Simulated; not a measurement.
Consider Al3Ru2 (slab).

```cif
data_structure
_symmetry_space_group_name_H-M 'P 1'
_symmetry_Int_Tables_number 1
_cell_length_a 3.1016
_cell_length_b 3.1016
_cell_length_c 27.7482
_cell_angle_alpha 90.000
_cell_angle_beta 90.000
_cell_angle_gamma 90.000
_cell_volume 266.93
loop_
_atom_site_label
_atom_site_type_symbol
_atom_site_fract_x
_atom_site_fract_y
_atom_site_fract_z
_atom_site_occupancy
Al1 Al 0.50000 0.50000 0.27029 1
Ru1 Ru 0.00000 0.00000 0.31578 1
Al2 Al 0.50000 0.50000 0.37063 1
Ru2 Ru 0.00000 0.00000 0.42547 1
Al3 Al 0.50000 0.50000 0.47097 1
Al4 Al 0.00000 0.00000 0.52903 1
Ru3 Ru 0.50000 0.50000 0.57453 1
Al5 Al 0.00000 0.00000 0.62937 1
Ru4 Ru 0.50000 0.50000 0.68422 1
Al6 Al 0.00000 0.00000 0.72971 1
```

Not relaxed (largest force component 0.6 eV/Å); computed without spin polarisation.

Theory: DFT PBE, scalar-relativistic, plane waves, PAW.

What can the converged valence pseudo-density and electron localisation function tell about the bonding?

Al–Ru (2.53 Å): ρ is about 0.4 e/Å³ halfway; the ELF is about 0.40 at the midpoint.
Al–Al (2.72 Å): ρ is about 0.21 e/Å³ halfway; the ELF reaches about 0.50 near the midpoint.
Al–Ru (2.67 Å): the density is about 0.32 e/Å³ at the midpoint; the ELF is about 0.40 at the midpoint.
Al–Al (2.78 Å): ρ at the midpoint is about 0.23 e/Å³; the ELF is about 0.50 at the midpoint.

Does the calculation make it a metal, or give it a gap?

It has no gap at the Fermi level at this level of theory.

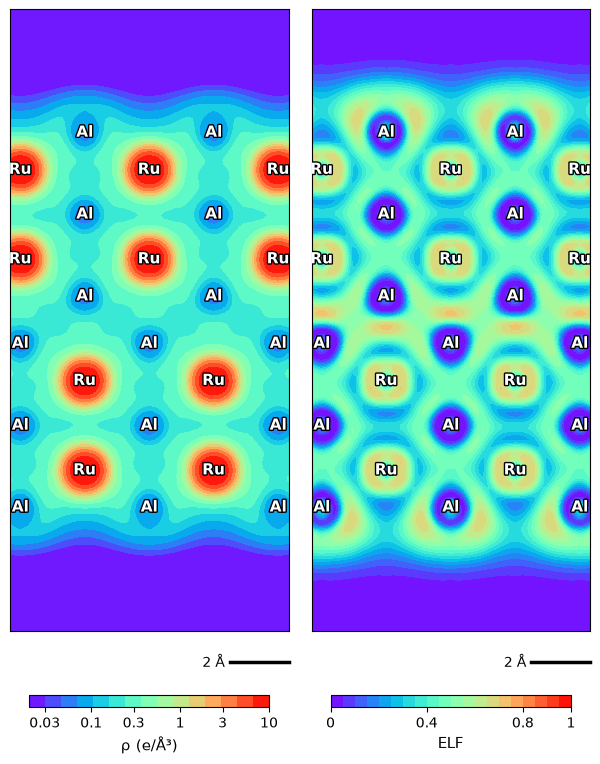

Computed valence pseudo-density and electron localisation function on the (110) plane of the calculation cell, a cut from vacuum to vacuum, in this order. 

The density is the valence pseudo-density of a PAW calculation; it isn't the true density close to the nuclei.

The PBE single point behind this (10 atoms in its input) took 55 s (wall time) on one thread of AMD EPYC 7R43 (Zen 3), with a peak memory of 0.59 GiB. Launch command: `dft run input.yaml --threads 1 --pin off --max-ram 2560MiB --backend cpu --events-out ev --progress --plain --runs-dir out`. The host was shared with other jobs. The program was a development build.
